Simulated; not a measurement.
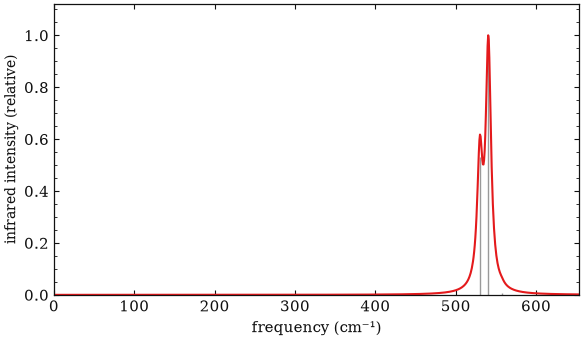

The plot gives the computed infrared spectrum of the zone-centre phonons. Lines are broadened by Lorentzians of 8 cm⁻¹ full width; the spectrum is scaled to its strongest line. These are zero-field (TO) frequencies; inactive modes don't show.

Method: perturbation theory at the zone centre of a relaxed insulator, optical modes (intensities summed over a level), dielectric tensors and Born charges, a negative frequency is imaginary, spin-unpolarised plane waves. Level: PBEsol.

### For which of these solids was it computed?
A. AgI, P6_3mc (No. 186), 33.6 Å³/atom
B. GaP, P6_3mc (No. 186), 20.1 Å³/atom
C. GaN, P6_3mc (No. 186), 11.4 Å³/atom

C, GaN: strongest line at 540.6, highest clear line at 540.6 cm⁻¹. The others give: GaP, strongest line at 358.3, highest clear line at 358.3 cm⁻¹; AgI, strongest line at 108.4, highest clear line at 108.4 cm⁻¹.

For AgI, limits of the calculation: response not fully shown to be converged on the k mesh.

For GaN, limits of the calculation: response not fully shown to be converged on the k mesh.

For GaP, limits of the calculation: response not fully shown to be converged on the k mesh.

Cost: 3 timed runs behind this (PBEsol phonon) took 47 s to 2.2 min of wall time each, on 2 to 8 threads of Intel Xeon 6975P-C (Granite Rapids) or Intel Xeon Platinum 8488C (Sapphire Rapids), where recorded. Some hosts were shared, so the times are rough. The program was a development build.
